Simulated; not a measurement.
# Calculations on MgTl

**1. Vibrations**

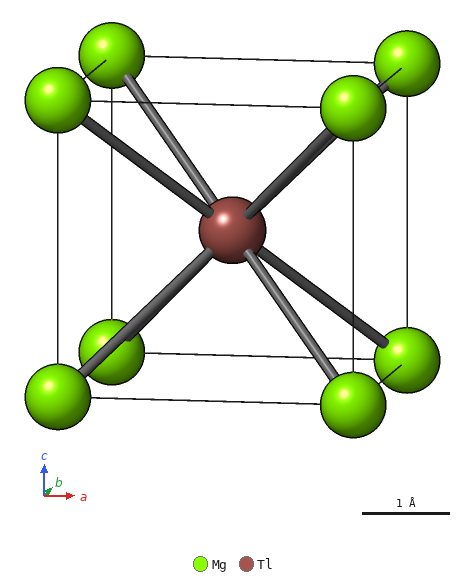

Lattice vibrations of solid MgTl relaxed at 5 GPa, space group Pm-3m (No. 221), at the zone centre. A ball-and-stick model of the cell of the calculation, seen slightly off an axis.

These are results of DFT LDA, scalar-relativistic, plane waves, PAW, not measurements. Set-up: plane-wave cutoff 420 eV; k-point mesh 12 × 12 × 12; occupations fermi dirac; smearing width 0.15 eV; target pressure 5 GPa; no spin polarisation.

The frequencies depend somewhat on the k-mesh and the smearing.

Q: Give the spectrum at this point.

A: The calculation's cell holds 2 atoms, so there are 3 optical modes, in 1 level. The optical modes span T₁u. No level is unstable.

```csv
level,symmetry,frequency (cm⁻¹),activity
1,T₁u,181,infrared-active
```

In this calculation the crystal has no gap, so free carriers would screen its infrared response.

The displacement patterns (one member of each degenerate set):

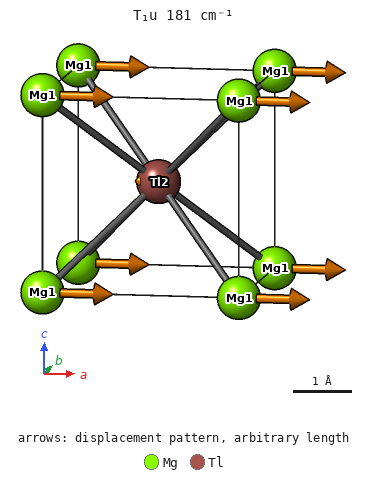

**2. One mode**

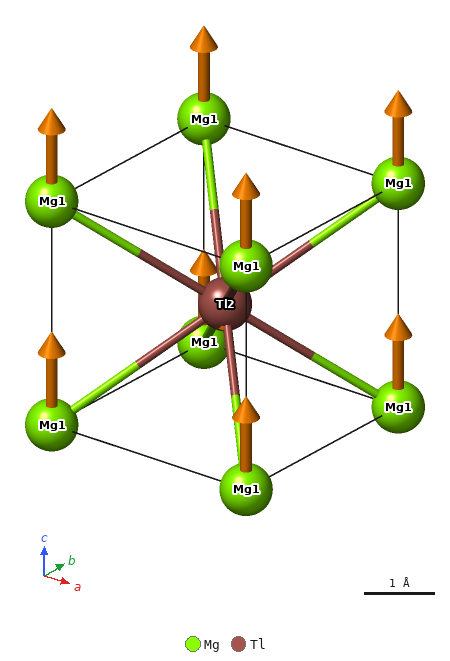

One vibrational mode of a crystal of MgTl at the zone centre. Displacements are drawn as orange arrows; their common scale and sign are arbitrary. The picture is a ball-and-stick view of the cell of the calculation, seen from a free direction.

The calculation used DFT LDA, scalar-relativistic, plane waves, PAW. Settings: plane-wave cutoff 420 eV; k-point mesh 12 × 12 × 12; occupations fermi dirac; smearing width 0.15 eV; no spin polarisation.

The frequencies depend somewhat on the k-mesh and the smearing.

Q: Give the symmetry, activity and frequency of this mode.

A: This is the T₁u mode (triply degenerate; one member of the set is drawn) at 4.55 THz, the only optical level, infrared-active by symmetry. The Mg sublattice moves against the Tl sublattice, along c; the kinetic energy is shared as Mg 89 %, Tl 11 %. In this calculation the crystal has no gap, so free carriers would screen its infrared response.

**3. One mode**

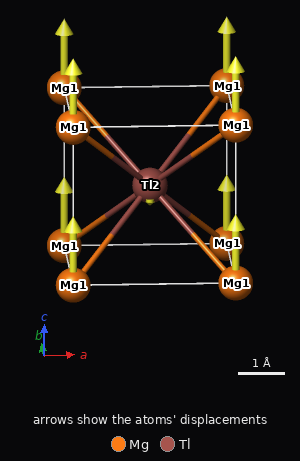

One vibrational mode of a crystal of MgTl at 1.02 times its rest volume at the zone centre. The yellow arrows are the displacements of the atoms (eigenvector over the root of the mass), of arbitrary overall length and sign. The picture is a ball-and-stick view of the cell of the calculation, seen from a free direction.

The calculation used an electronic-structure code, DFT LDA, scalar-relativistic, plane waves, PAW.

Input file:
```yaml
crystal:
  lattice:
    - [3.5933362605, 0.0, 0.0]
    - [0.0, 3.5933362605, 0.0]
    - [0.0, 0.0, 3.5933362605]
  atoms:
    - { symbol: Mg, position: [0.0, 0.0, 0.0] }
    - { symbol: Tl, position: [0.5, 0.5, 0.5] }
basis:
  ecutwfc: 420
kpoints:
  mp_grid: { grid: [12, 12, 12] }
hamiltonian:
  xc: lda
scf:
  occupations: { method: fermi_dirac, width: 0.15 }
output:
  eigenvalues: true
phonons:
  method: dfpt
  eigenvectors: true
```

Launched with:
```bash
dft run input.yaml --threads 1 --pin off --max-ram 3072MiB --backend cpu --events-out ev --progress --plain --runs-dir out
```

The frequencies depend somewhat on the k-mesh and the smearing.

### What mode is this, and where does it lie in the spectrum?

This is the T₁u mode (triply degenerate; one member of the set is drawn) at 146 cm⁻¹, the only optical level, infrared-active by symmetry. The Mg sublattice moves against the Tl sublattice, along c; the kinetic energy is shared as Mg 89 %, Tl 11 %. In this calculation the crystal has no gap, so free carriers would screen its infrared response.

**4. Softest mode**

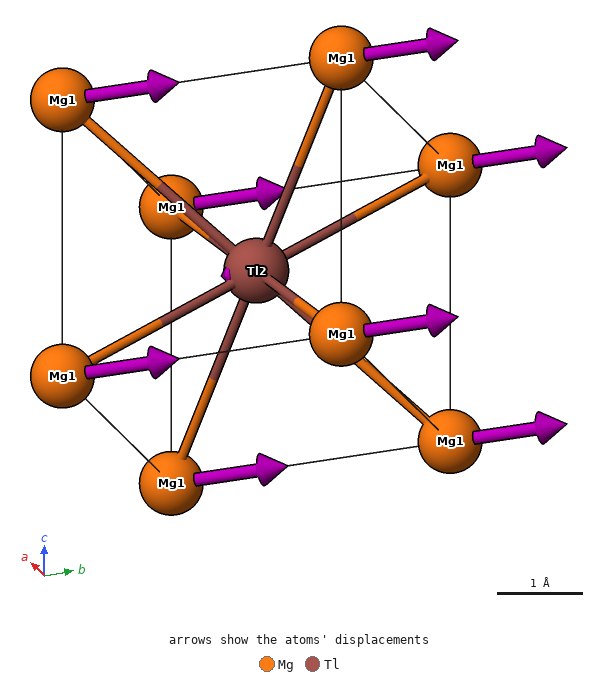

The lowest optical mode of solid MgTl at 0.98 times its rest volume, space group Pm-3m (No. 221), at the zone centre. The purple arrows are the displacements of the atoms (eigenvector over the root of the mass), of arbitrary overall length and sign. The picture is a ball-and-stick view of the cell of the calculation, seen from a free direction.

Level of theory: DFT LDA, scalar-relativistic, plane waves, PAW. Settings: plane-wave cutoff 420 eV; k-point mesh 12 × 12 × 12; occupations fermi dirac; smearing width 0.15 eV; no spin polarisation.

The frequencies depend somewhat on the k-mesh and the smearing.

Q: Is the structure stable against all modes at this point?

A: Yes: this softest mode has a real frequency, and so have all others here. That speaks for this wave vector alone: the rest of the zone isn't judged here. This is the T₁u mode (triply degenerate; one member of the set is drawn) at 19.6 meV, the only optical level, infrared-active by symmetry. The Mg sublattice moves against the Tl sublattice, along b; the kinetic energy is shared as Mg 89 %, Tl 11 %. In this calculation the crystal has no gap, so free carriers would screen its infrared response.

Timing: 4 timed runs behind this (LDA phonon) took 29 to 39 s of wall time each, on one thread of Arm Neoverse V1. The hosts were shared, so the times are rough. The program was a development build.
